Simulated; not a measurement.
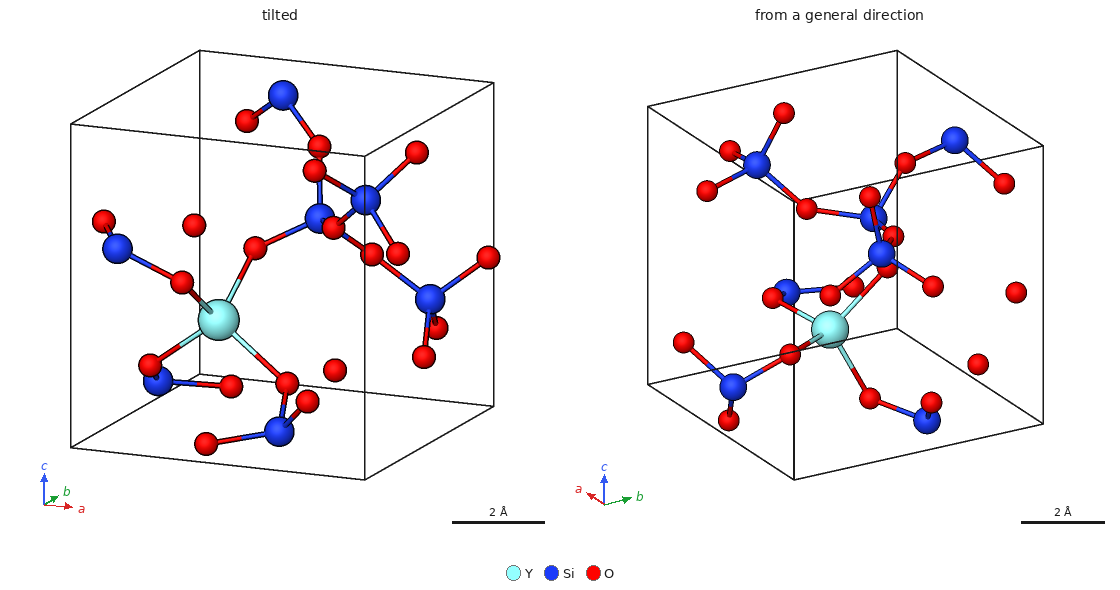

Ball-and-stick model, viewed slightly off an axis and from a general direction. Atoms at the boundary of the supercell (the box) are drawn once for each face, edge or corner they touch. The host is SiO2, in a cell of 24 sites, and the cell is neutral.

> What defect is present?

Yttrium on a silicon site (a substitutional impurity). It is bonded to four O in a tetrahedral arrangement at about 2.1 Å.

Calculation details: DFT PBEsol, scalar-relativistic, plane waves, PAW; a basis cut at 420 eV, Brillouin-zone sampling on a 2×2×2 mesh, Gaussian smearing of 0.02 eV, collinear spins.

> Does the calculation give a net moment?

Yes, a net moment of 1.0 μB per cell in this solution.

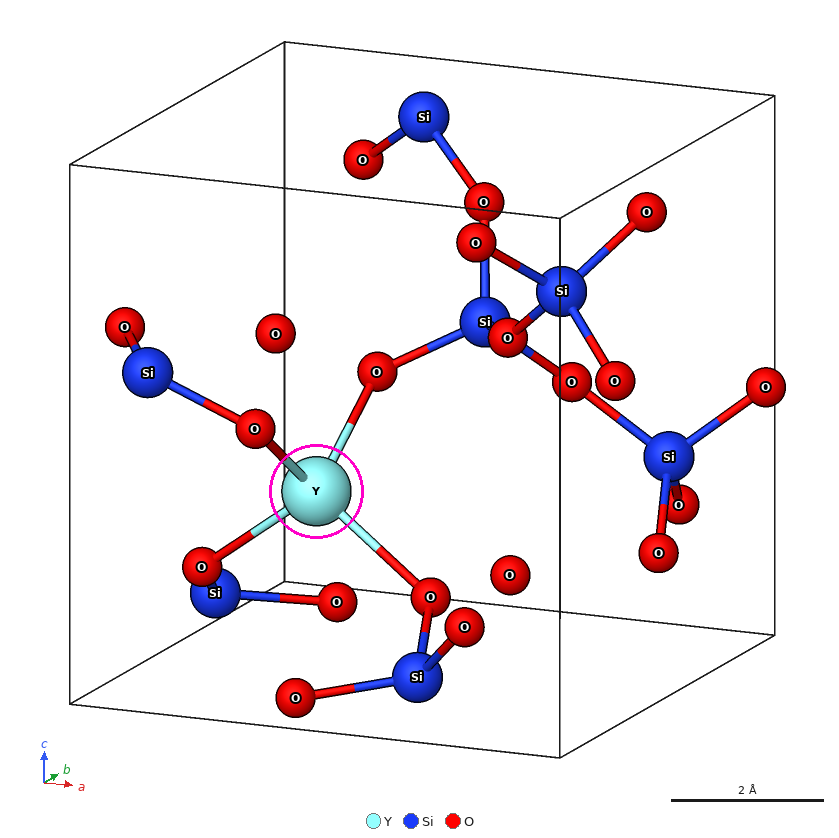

The same cell with a ring at the defect's site.

The atoms were relaxed in the host's cell with DFT PBEsol, scalar-relativistic, plane waves, PAW.

Time and hardware: the PBEsol relaxation behind this (24 atoms in its input) took 24 s of wall time on 8 threads of Arm Neoverse V1, with a peak memory of 0.72 GiB. The machine was shared, so the time is rough. The program was a development build.
